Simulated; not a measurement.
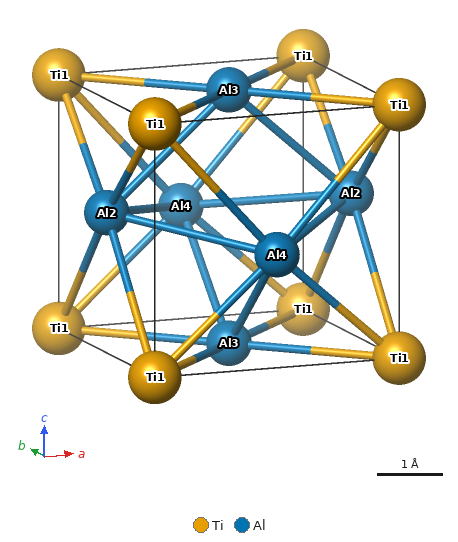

**Figure 1.** The input geometry of the first run (ball-and-stick view of the cell of the calculation, set on other vectors, seen slightly off an axis; atoms are numbered from 1 in the order of the input).

**Two runs on TiAl3**

System: TiAl3 (P-4m2, 4 atoms in the cell).
Method of the first run: DFT PBEsol, scalar-relativistic, plane waves, PAW, no spin polarisation.

The structure derives from a Materials Project entry. Text and figures count atoms from 1; the logs count them from 0 in places.

### Input, the first run
```yaml
crystal:
  lattice:
    - [4.083360318, 0.0, 0.0]
    - [0.0, 4.0240252492, 0.0]
    - [0.0, 0.0, 4.083360318]
  atoms:
    - { symbol: Ti, position: [0.0, 0.0, 0.0] }
    - { symbol: Al, position: [0.5, 0.4463726834, 0.0] }
    - { symbol: Al, position: [0.5, 0.0, 0.5] }
    - { symbol: Al, position: [0.0, 0.5536273166, 0.5] }
basis:
  ecutwfc: 420
kpoints:
  mp_grid: { grid: [10, 10, 10] }
hamiltonian:
  xc: pbesol
scf:
  occupations: { method: gaussian, width: 0.1 }
output:
  forces: true
  stress: true
  eigenvalues: true
```

Hardware: 1 thread of an x86-64 CPU, shared host.

### Output, shortened to warnings, some set-up lines, iterations and results (the first run)
```
Basis set: ecut = 420 eV, 1341 PW (Γ), exchange–correlation on 60×54×60 points (8 copies of the dense FFT grid, shifted against one another)
Symmetry: 8 space group operations
k-points: 126 of 1000 (time reversal used)
Initial density: superposition of atomic densities (neutral atoms: chi_scale 0, normalization atom), corrected by the library's trained network
[...]
SCF iter   1: F=—  HF=-4048.622470 eV  |F-HF|=—  |Δ(HF+E_count)|=         —  Δρ=2.90e-3  dr2=5.09e-3  ethr=1.77e-3  ⟨swp⟩=5.5  Hψ=10819  notcnv=0
SCF iter   2: F=—  HF=-4048.621220 eV  |F-HF|=—  |Δ(HF+E_count)|=   1.25e-3  Δρ=1.55e-3  dr2=1.86e-3  ethr=2.42e-5  ⟨swp⟩=1.0  Hψ=2909  notcnv=0
SCF iter   3: F=—  HF=-4048.620773 eV  |F-HF|=—  |Δ(HF+E_count)|=   4.47e-4  Δρ=2.34e-4  dr2=6.11e-5  ethr=8.87e-6  ⟨swp⟩=2.4  Hψ=3247  notcnv=0
SCF iter   4: F=—  HF=-4048.620772 eV  |F-HF|=—  |Δ(HF+E_count)|=   7.88e-7  Δρ=3.51e-5  dr2=8.65e-7  ethr=2.91e-7  ⟨swp⟩=2.6  Hψ=2658  notcnv=0
SCF iter   5: F=-4048.620772 eV  HF=-4048.620772 eV  |F-HF|=2.12e-8  |Δ(HF+E_count)|=   1.42e-7  Δρ=7.80e-6  dr2=4.98e-8  ethr=4.12e-9  ⟨swp⟩=1.8  Hψ=2268  notcnv=0
SCF iter   6: F=-4048.620772 eV  HF=-4048.620772 eV  |F-HF|=4.26e-10  |Δ(HF+E_count)|=   1.46e-8  Δρ=1.28e-6  dr2=9.85e-10  ethr=2.37e-10  ⟨swp⟩=2.3  Hψ=5958  notcnv=0
SCF 1 converged in 6 iterations: F = -4048.620772 eV  dr2 = 9.85e-10
SCF converged after 6 iterations
Free energy (F): -4048.620772 eV
Harris-Foulkes:  -4048.620772 eV  (|F-HF|=4.26e-10)
Internal energy: -4048.608581 eV  (E = F + TS)
E sigma→0 (E₀):  -4048.614676 eV
Entropy (-TS):   -0.012192 eV (-3.048 meV/atom)
Fermi energy:    9.411543 eV
--- Per-component energies (eV) ---
  E_band       = -165.790072
  E_kinetic    = 340.739467
  E_local      = -1230.457457  (includes V_loc(G=0)·N_el)
  E_nonlocal   = 41.668479
  E_hartree    = 536.687024
  E_xc         = -214.573189
  E_vxc        = -208.562358  (∫ρ·V_xc dr)
  E_paw        = -2387.563808  (= ΣΔE_a)
  E_vpaw       = -182.552492  (= ΣTr[D̂ρ^β])
  E_aug_tail   = 0.000106  (compensation charges beyond the density's cutoff)
  E_ewald      = -1135.306004
  E_core_change = 0.196801  (= ΣΔE_core)
  E_smearing   = -0.012192  (= −TS)
  E_closure    = -0.000000  (closes the sum)
  Σ components = -4048.620772   (vs F -4048.620772, Δ=0.00e0)
--- Forces (eV/Å), atoms counted from 1 ---
  atom   1  Ti     0.00000000    -0.00000000     0.00000000
  atom   2  Al    -0.00000000     1.32312278     0.00000000
  atom   3  Al    -0.00000000     0.00000000     0.00000000
  atom   4  Al     0.00000000    -1.32312278     0.00000000
  max |Σ_I F_I| component: 2.22e-16 eV/Å
--- Stress (GPa, compression-positive) ---
       -6.739205       0.000000       0.000000
        0.000000      -4.993845       0.000000
        0.000000       0.000000      -6.739205
  P = ⅓ Tr σ = -6.1574 GPa (-61.574 kbar)
```

The input of the second run differs as follows (lines with − go, lines with + come):
```diff
-    - [4.083360318, 0.0, 0.0]
-    - [0.0, 4.0240252492, 0.0]
-    - [0.0, 0.0, 4.083360318]
+    - [4.0160347933, 0.0142799732, -0.0322387207]
+    - [0.0142799732, 3.9849432172, -0.0145173135]
+    - [-0.0322387207, -0.0145173135, 3.9411539365]
-    - { symbol: Ti, position: [0.0, 0.0, 0.0] }
-    - { symbol: Al, position: [0.5, 0.4463726834, 0.0] }
-    - { symbol: Al, position: [0.5, 0.0, 0.5] }
-    - { symbol: Al, position: [0.0, 0.5536273166, 0.5] }
+    - { symbol: Ti, position: [0.0154032012, -0.0384612346, 0.0066284578] }
+    - { symbol: Al, position: [0.492870995, 0.5156281946, -0.0055262429] }
+    - { symbol: Al, position: [0.4918774848, 0.0184191242, 0.5041889224] }
+    - { symbol: Al, position: [-0.000151681, 0.5044139158, 0.4947088626] }
```

Predict how the results change.

With the same functional and potentials, the second run lies 48.6 meV per atom lower. The pressure goes from −6.16 to −0.96 GPa. The largest force goes from 1.323 to 1.924 eV/Å. The volume per atom goes from 16.77 to 15.77 Å³. The number of SCF iterations is the same. The irreducible k-points go from 126 to 504. The plane waves at Γ go from 1341 to 1241.

### Output, shortened to warnings, some set-up lines, iterations and results (the second run)
```
Basis set: ecut = 420 eV, 1241 PW (Γ), exchange–correlation on 54×54×54 points (8 copies of the dense FFT grid, shifted against one another)
Symmetry: 1 space group operations
k-points: 504 of 1000 (time reversal used)
Initial density: superposition of atomic densities (neutral atoms: chi_scale 0, normalization atom), corrected by the library's trained network
[...]
SCF iter   1: F=—  HF=-4048.816682 eV  |F-HF|=—  |Δ(HF+E_count)|=         —  Δρ=3.07e-3  dr2=4.84e-3  ethr=1.77e-3  ⟨swp⟩=5.4  Hψ=43447  notcnv=0
SCF iter   2: F=—  HF=-4048.815464 eV  |F-HF|=—  |Δ(HF+E_count)|=   1.22e-3  Δρ=1.61e-3  dr2=1.74e-3  ethr=2.30e-5  ⟨swp⟩=1.1  Hψ=11900  notcnv=0
SCF iter   3: F=—  HF=-4048.815043 eV  |F-HF|=—  |Δ(HF+E_count)|=   4.21e-4  Δρ=2.61e-4  dr2=7.56e-5  ethr=8.28e-6  ⟨swp⟩=2.2  Hψ=13023  notcnv=0
SCF iter   4: F=—  HF=-4048.815061 eV  |F-HF|=—  |Δ(HF+E_count)|=   1.81e-5  Δρ=3.57e-5  dr2=6.73e-7  ethr=3.60e-7  ⟨swp⟩=2.4  Hψ=10529  notcnv=0
SCF iter   5: F=-4048.815061 eV  HF=-4048.815061 eV  |F-HF|=2.82e-8  |Δ(HF+E_count)|=   5.31e-8  Δρ=9.36e-6  dr2=5.38e-8  ethr=3.21e-9  ⟨swp⟩=2.4  Hψ=12265  notcnv=0
SCF iter   6: F=-4048.815061 eV  HF=-4048.815061 eV  |F-HF|=1.76e-9  |Δ(HF+E_count)|=   1.57e-8  Δρ=2.29e-6  dr2=2.35e-9  ethr=2.56e-10  ⟨swp⟩=2.1  Hψ=24455  notcnv=0
SCF 1 converged in 6 iterations: F = -4048.815061 eV  dr2 = 2.35e-9
SCF converged after 6 iterations
Free energy (F): -4048.815061 eV
Harris-Foulkes:  -4048.815061 eV  (|F-HF|=1.76e-9)
Internal energy: -4048.803058 eV  (E = F + TS)
E sigma→0 (E₀):  -4048.809060 eV
Entropy (-TS):   -0.012003 eV (-3.001 meV/atom)
Fermi energy:    10.143936 eV
--- Per-component energies (eV) ---
  E_band       = -151.049969
  E_kinetic    = 344.998506
  E_local      = -1199.870001  (includes V_loc(G=0)·N_el)
  E_nonlocal   = 42.216729
  E_hartree    = 527.866338
  E_xc         = -216.394397
  E_vxc        = -210.915409  (∫ρ·V_xc dr)
  E_paw        = -2388.116532  (= ΣΔE_a)
  E_vpaw       = -183.212453  (= ΣTr[D̂ρ^β])
  E_aug_tail   = 0.000108  (compensation charges beyond the density's cutoff)
  E_ewald      = -1159.700612
  E_core_change = 0.196801  (= ΣΔE_core)
  E_smearing   = -0.012003  (= −TS)
  E_closure    = 0.000000  (closes the sum)
  Σ components = -4048.815061   (vs F -4048.815061, Δ=0.00e0)
--- Forces (eV/Å), atoms counted from 1 ---
  atom   1  Ti    -0.83080765     1.71014477    -0.29205106
  atom   2  Al     0.49765902    -0.77793154     0.16695789
  atom   3  Al     0.45007608    -0.40382588    -0.06008811
  atom   4  Al    -0.11693155    -0.52837582     0.18517896
  max |Σ_I F_I| component: 1.15e-5 eV/Å
--- Stress (GPa, compression-positive) ---
       -1.982315      -1.439957       1.251963
       -1.439956      -0.664542       0.232107
        1.251963       0.232107      -0.241782
  P = ⅓ Tr σ = -0.9629 GPa (-9.629 kbar)
```

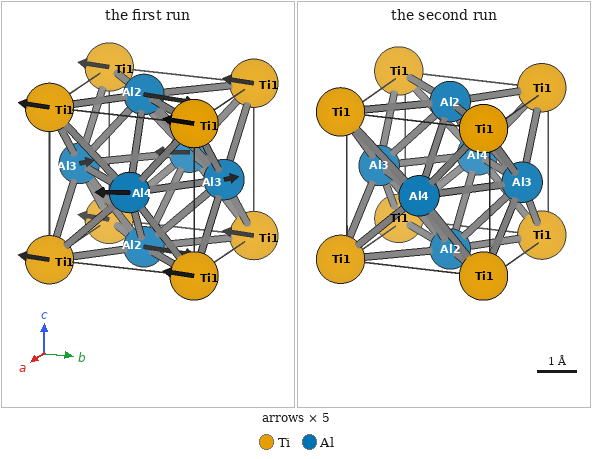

**Figure 2.** The two input geometries at one scale (ball-and-stick view of the cell of the calculation, seen slightly off an axis). The black arrows on the first give the shifts of the atoms relative to the cell, with their mean removed, magnified 5 times. Al2 moves most relative to the cell: 0.28 Å. Largest moves by element: Al 0.28 Å, Ti 0.17 Å. (The mean shift of all atoms is removed.) The volume changes by −6.0 %, with a 4.083 → 4.016 Å (−1.6 %), b 4.024 → 3.985 Å (−1.0 %), c 4.083 → 3.941 Å (−3.5 %), α 90.0° → 90.4°, β 90.0° → 90.9°, γ 90.0° → 89.6°. Among the contacts that change: Ti1–Al2 3.022 → 2.606 Å, Al3–Al4 3.022 → 2.757 Å, Al2–Al3 3.022 → 2.794 Å, Ti1–Al3 2.887 → 2.727 Å.

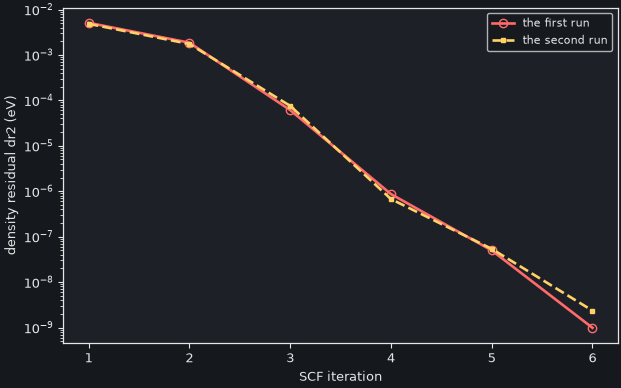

**Figure 3.** Convergence of the two runs: density residual dr2 against the SCF iteration. The first run takes 6 iterations in all, and the second run takes 6.

### The two runs side by side

```tsv
quantity	the first run	the second run
outcome	converged	converged
free energy per atom (eV)	−1012.1552	−1012.2038
energy per atom, smearing taken to zero (eV)	−1012.1537	−1012.2023
gap on the mesh (eV)	0.00	0.00
pressure (GPa)	−6.16	−0.96
volume per atom (Å³)	16.77	15.77
largest force (eV/Å)	1.323	1.924
SCF iterations	6	6
irreducible k-points	126	504
plane waves at Γ	1341	1241
wall time (shared host)	10 s	39 s
```

For the first run: The cell is under a tension of 6.2 GPa at this level, so it is not at its volume of zero pressure.
